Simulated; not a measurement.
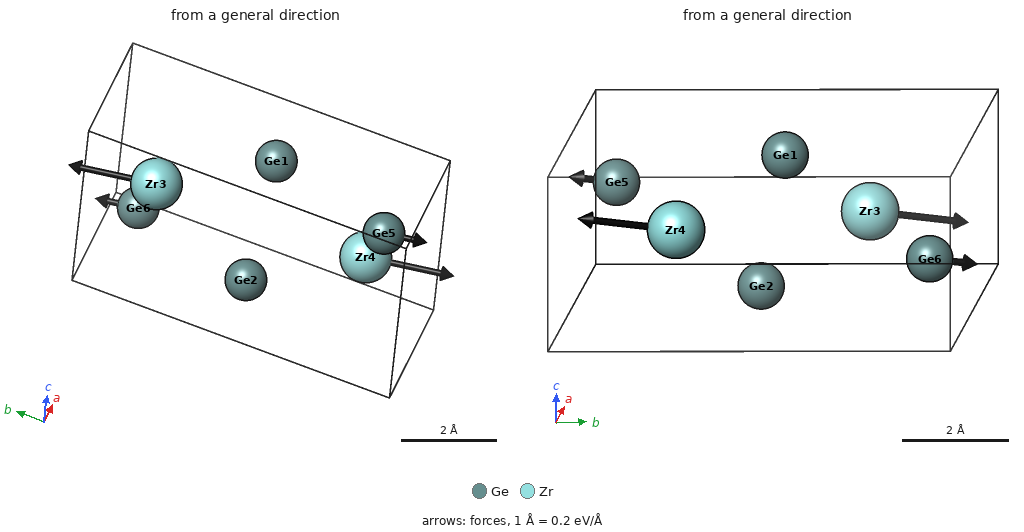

The image is a spheres-only drawing of a crystal, viewed from two general directions. Atoms at the boundary of the simulation cell (the box) are drawn once for each face, edge or corner they touch. The arrows are the computed forces on the atoms.

System: ZrGe2. Level of theory and settings: unnamed code, DFT, PAW plane waves, r2SCAN, spin-orbit, a kinetic-energy cutoff of 500 eV, k-grid 5×5×5, Gaussian smearing of 0.064 eV, no moments seeded, so the run stays non-magnetic, spinor wavefunctions.

Q: Do the forces show a relaxed structure?

A: No. The atoms still feel forces of up to about 0.28 eV/Å, far above a usual threshold of 0.01 to 0.03 eV/Å.

Q: Where does the largest force act?

A: Zr3 and Zr4, about 0.28 eV/Å.

Origin: a structure as deposited in the Crystallography Open Database, scaled to 97.6 % of the listed volume; unrelaxed. It was run through an electronic-structure code as a DFT input.

Cost: the run behind this (6 atoms in its input) took 1.8 min on 2 threads (processor not recorded). The program was a development build.
